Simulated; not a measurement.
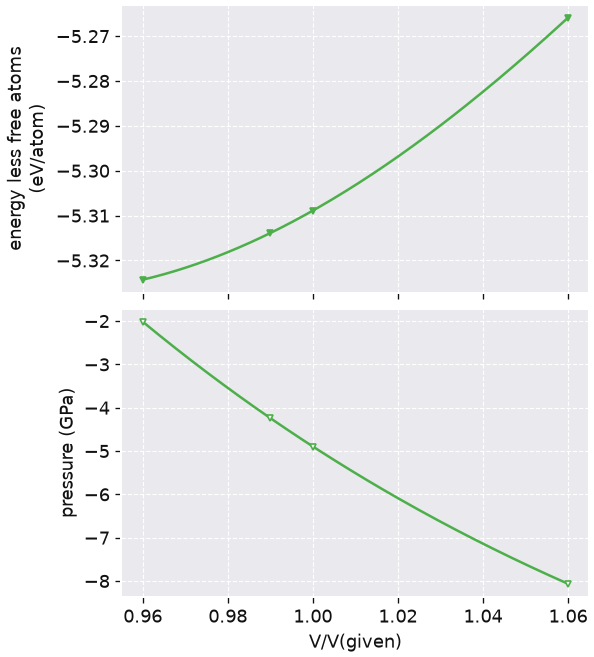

Method: periodic Kohn-Sham DFT of a crystal at fixed atoms, scaled to the stated factor times the given cell; pressure positive in compression, energy less spherical unpolarised free atoms. Level: LDA, no spin-orbit coupling.

| setting | value |
| --- | --- |
| method | all-electron LAPW |
| relativity | scalar |
| k mesh | 7×7×7 |
| occupations | Fermi–Dirac |
| smearing width | 0.03 eV |
| basis error target | 0.5 (meV/atom) |
| nucleus | Gaussian |

Cell as given: a = 4.200 Å, b = 4.200 Å, c = 4.200 Å, α = 60.00°, β = 60.00°, γ = 60.00°; 3 atoms.

**Figure.** Energy less free atoms and pressure against V/V(given) for PbF₂, space group Fm-3m (No. 225).

V(given) is 17.46 Å³/atom.

The energy less free atoms rises from −5.3243 eV/atom at V/V(given) 0.96 to −5.2659 eV/atom at 1.06. The pressure falls from −2.018 GPa at V/V(given) 0.96 to −8.068 GPa at 1.06.

Note: no spin-orbit coupling on heavy atoms; the volumes run don't bracket the minimum of the energy, so any equilibrium value is extrapolated.

Cost: 4 timed runs behind this (inputs of 3 atoms) took 4.4 to 15 s of wall time each, on one thread of AMD EPYC 9R45 (Zen 5) or Intel Xeon 6975P-C (Granite Rapids). The hosts were shared with other jobs. The program was a development build.
